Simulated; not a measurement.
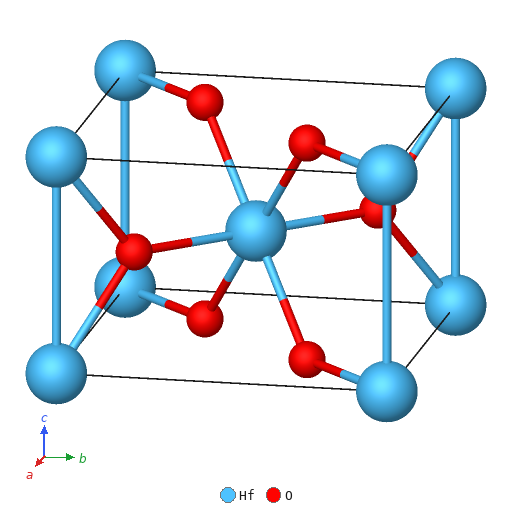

System: HfO₂, space group P4_2/mnm (No. 136). The picture shows the conventional cell.

The given structure:
```
Hf O
1.0
     4.83029    0.00000    0.00000
     0.00000    4.83029    0.00000
     0.00000    0.00000    3.20969
Hf O
2 4
Direct
  0.00000 0.00000 0.00000
  0.50000 0.50000 0.50000
  0.19497 0.80503 0.50000
  0.30503 0.30503 0.00000
  0.69497 0.69497 0.00000
  0.80503 0.19497 0.50000
```

Method: perturbation theory at the zone centre of a relaxed insulator, optical modes (intensities summed over a level), dielectric tensors and Born charges, a negative frequency is imaginary, spin-unpolarised plane waves. Level: PBEsol.

- periodic directions: 3
- potentials: PAW
- wave cutoff: 420 eV
- k mesh: 4×4×6

Predict the infrared spectrum of the zone-centre phonons.

The strongest infrared line is at 269.9 cm⁻¹, followed by 454.1 (97 % of it), 202.6 (67 % of it) and 214.2 (13 % of it).

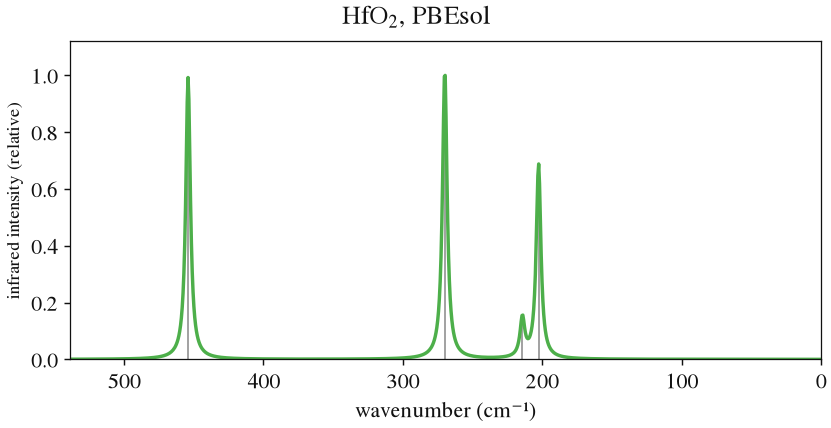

Lines are broadened by Lorentzians of 4 cm⁻¹ full width; the spectrum is scaled to its strongest line. These are zero-field (TO) frequencies; inactive modes don't show.

Note: response not fully shown to be converged on the k mesh.

Timing: the PBEsol phonon run behind this took 55 s on 4 threads of Arm Neoverse V2, with a peak memory of 1.1 GiB. Command: `dft run input.yaml --threads 4 --pin off --max-ram 5529MiB --backend cpu --events-out ev --progress --plain --runs-dir out`. The host was shared, and the program was a development build.
